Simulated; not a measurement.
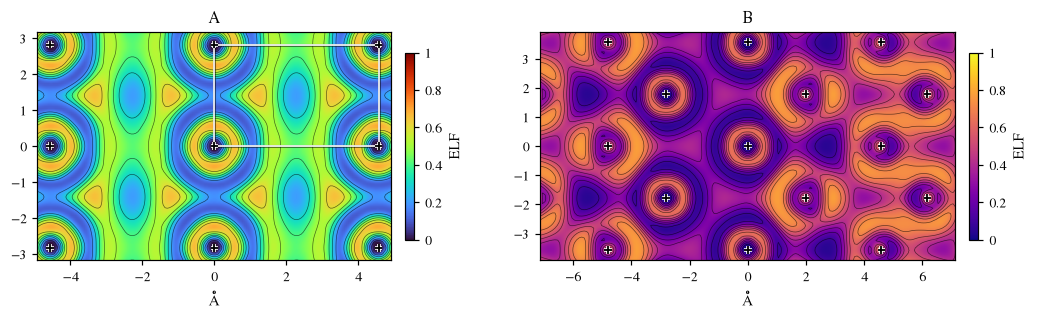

The ELF of 2 systems, each on a plane through atoms (crosses mark nuclei in the plane).

The calculation used an electronic-structure code, DFT r2SCAN, scalar-relativistic, plane waves, PAW.

System 1: Ti, the (100) plane of the conventional cell. Space group P6/mmm; a cell that goes back to a database of computed crystals (as listed there, or changed since), not necessarily the ambient phase; computed without spin polarisation.

System 2: TiSi$_{2}$, the (100) plane of the conventional cell. Space group Cmcm; a cell that goes back to a database of computed crystals (as listed there, or changed since), not necessarily the ambient phase; computed without spin polarisation.

```cif
data_structure
_symmetry_space_group_name_H-M 'P 1'
_symmetry_Int_Tables_number 1
_cell_length_a 3.5354
_cell_length_b 13.5660
_cell_length_c 3.5708
_cell_angle_alpha 90.000
_cell_angle_beta 90.000
_cell_angle_gamma 90.000
_cell_volume 171.26
loop_
_atom_site_label
_atom_site_type_symbol
_atom_site_fract_x
_atom_site_fract_y
_atom_site_fract_z
_atom_site_occupancy
Ti1 Ti 0.00000 0.10335 0.75000 1
Ti2 Ti 0.50000 0.60335 0.75000 1
Ti3 Ti 0.00000 0.89665 0.25000 1
Ti4 Ti 0.50000 0.39665 0.25000 1
Si1 Si 0.00000 0.44188 0.75000 1
Si2 Si 0.50000 0.94188 0.75000 1
Si3 Si 0.00000 0.55812 0.25000 1
Si4 Si 0.50000 0.05812 0.25000 1
Si5 Si 0.00000 0.75016 0.75000 1
Si6 Si 0.50000 0.25016 0.75000 1
Si7 Si 0.00000 0.24984 0.25000 1
Si8 Si 0.50000 0.74984 0.25000 1
```

Match each panel to its system.

Panel A is system 1, Ti: the plane holds Ti. Ti–Ti (2.82 Å): the ELF is about 0.20 at the midpoint; no shared electron pair shows on this line. Panel B is system 2, TiSi$_{2}$: the plane holds Ti and Si. Si–Si (2.38 Å): the ELF peaks at about 0.75 between the atoms.

Cost: of two timed runs behind this (inputs of 3 to 6 atoms), the shorter took 38 s of wall time and the longer 3.4 min, on one thread of Intel Xeon 6975P-C (Granite Rapids) or Intel Xeon Platinum 8488C (Sapphire Rapids). Among them: r2SCAN cell relaxation, 38 s. Launch command: `dft run input.yaml --threads 1 --pin off --max-ram 2560MiB --backend cpu --events-out ev --progress --plain --runs-dir out`. The hosts were shared, and the program was a development build.
